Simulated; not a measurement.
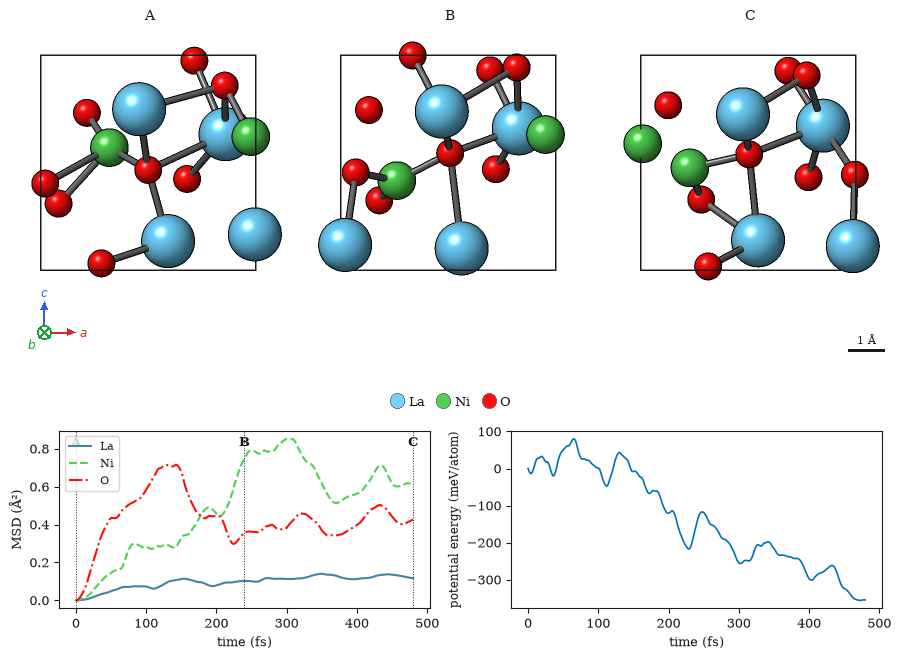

First-principles dynamics of an amorphous cell of composition La2NiO4 (14 atoms in the cell), 480 fs long. Frames (A at 0 fs, B at 240 fs, C at 480 fs) and the history of the run. Style: ball-and-stick. Shown: the simulation cell, along the b axis. Atoms that leave the cell re-enter on the other side. Bonds to atoms that aren't drawn are left out.

These are results of DFT PBEsol, scalar-relativistic, plane waves, PAW, not measurements. Set-up: plane-wave cutoff 420 eV; k-point mesh 1 × 1 × 1; Gaussian smearing 0.1 eV; spin collinear; Langevin thermostat (NVT); set temperature 2805 K at the start, ramped to 300 K; time step 2 fs; friction 0.04 per fs.

### What happens in this trajectory?

In the second half of the run the atoms are, in the root-mean-square, this far from where they began (common drift taken out): Ni 0.83 Å, O 0.64 Å, La 0.35 Å. Against the typical shortest distance between atoms in the first frame, about 2.1 Å, the Ni and O atoms make wide excursions, while the La atoms stay at their sites; the run is too short to say whether this is diffusion. The mean temperature in the second half is 1019 K (standard deviation 366 K). The temperature falls (2205 K in the second quarter, 776 K in the last), as the thermostat's set value was ramped down. The potential energy still changes at the end, so equilibrium isn't shown. The potential energy in the second half lies on average 243 meV per atom below the first frame. The mean pressure there is 6.2 GPa.

Limits of the set-up: the periodic images lie only 6.0 Å apart, so the values are limited by the cell's size.

Run time: the PBEsol dynamics run behind this (14 atoms in its input) took 5.9 min (wall time) on 8 threads of Arm Neoverse V2, with a peak memory of 0.56 GiB. The command was `dft run input.yaml --threads 8 --pin off --max-ram 14336MiB --backend cpu --events-out ev --progress --plain --runs-dir out`. The host was shared, so the time is rough. The program was a development build.
